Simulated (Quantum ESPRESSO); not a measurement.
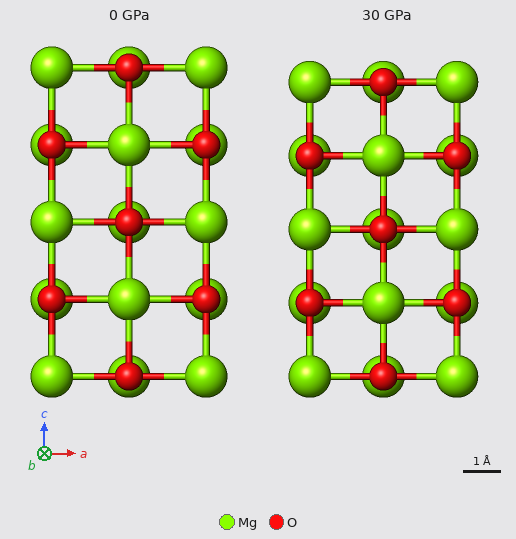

Solid MgO (set up in Fm-3m), relaxed (cell and atoms) at several target pressures. The picture shows the first and the last member. Style: ball-and-stick. Shown: the conventional cell (4 times the calculation's cell), repeated 1 × 1 × 2 with one cell outlined, along the b axis. Lengths and directions refer to the drawn axes.

Computed with Quantum ESPRESSO 7.5: PBE, SSSP 1.3 efficiency PBE. (plane-wave cutoff 857.2 eV; k-point mesh 11 × 11 × 11; occupations fermi-dirac; smearing width 0.05 eV; no spin polarisation)

```csv
pressure (GPa),volume (Å³/atom),a (Å)
0,9.569,4.246
2,9.448,4.228
5,9.281,4.203
10,?,?
20,8.621,4.101
30,8.287,4.047
```

Estimate the missing row from the others, and compare with the calculation.

Answer. Murnaghan's form V = V₀(1 + B′P/B₀)^(−1/B′), with V₀ = 9.569 Å³ from the row at zero pressure, fits the other rows with B₀ = 154 GPa and B′ = 4.02 (largest miss 0.001 Å³). At 10 GPa it gives 9.569 × (1 + 4.02 × 10/154)^(−1/4.02) = 9.033 Å³ per atom. The calculation gives 9.033 Å³/atom (a = 4.165 Å). The estimate is right to the digits shown. From the first member to the last: Mg–O 2.123 → 2.024 Å.

The whole series:

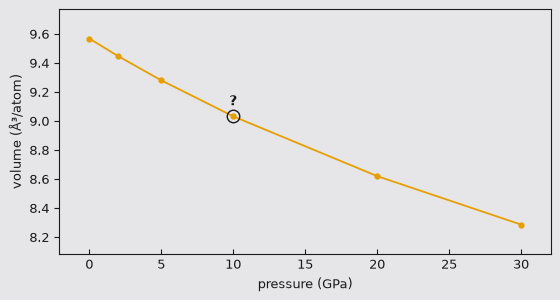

Whether another phase lies lower wasn't checked.

Time and hardware: 6 timed runs behind this (PBE cell relaxation; inputs of 2 atoms) needed 41 to 49 s of wall time each (median 45 s), on one thread of Arm Neoverse V1. Launch command: `OMP_NUM_THREADS=1 pw.x -in pw.in > pw.out`. The hosts were shared with other jobs, which can slow a run.
